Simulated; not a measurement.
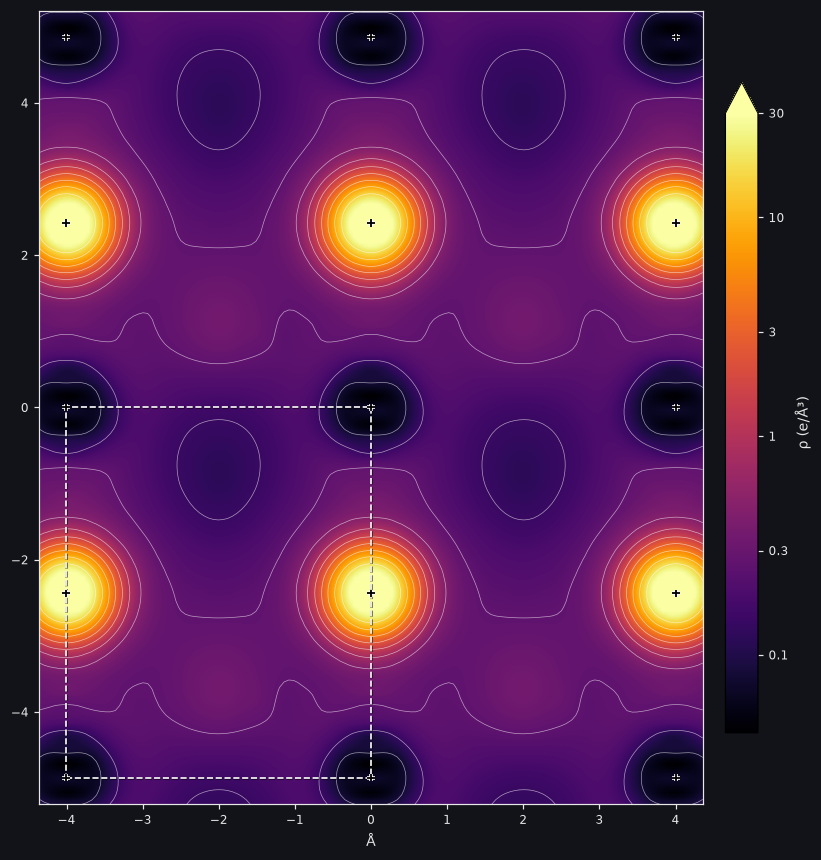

The valence charge density (pseudo) on a plane through atoms (crosses mark nuclei in the plane).

All numbers below come from an electronic-structure code, DFT r2SCAN, scalar-relativistic, plane waves, PAW.

Candidates:
A. Al3Ni2, a = 4.01 Å, b = 4.01 Å, c = 4.86 Å, α = 90.00°, β = 90.00°, γ = 120.00°. Space group P-3m1; a cell that goes back to a database of computed crystals (as listed there, or changed since), not necessarily the ambient phase; computed without spin polarisation.
B. TiO, a = 3.20 Å, b = 3.20 Å, c = 2.91 Å, α = 90.00°, β = 90.00°, γ = 120.00°. Space group P-6m2; computed pressure about −38 GPa in this cell; computed without spin polarisation.
C. Au, a = 2.84 Å, b = 2.92 Å, c = 4.86 Å, α = 90.00°, β = 90.00°, γ = 119.10°. Space group P-1; a structure from a database of computed crystals, not necessarily the ambient phase; changed on purpose from its base cell (all atoms moved at random, sigma 0.1 A a component).

Q: Which candidate gave the map?

A: Candidate A: Al3Ni2 on the (100) plane of the conventional cell, which holds Al and Ni. Al–Ni (2.42 Å): the density is about 0.34 e/Å³ at the midpoint.

Timing: 3 timed runs behind this (r2SCAN single point; inputs of 2 to 5 atoms) took 16 s to 2.3 min of wall time each, on one thread of AMD EPYC (Zen 3) or Intel Xeon at 2.5 GHz (Skylake/Cascade Lake). The hosts were shared with other jobs. The program was a development build.
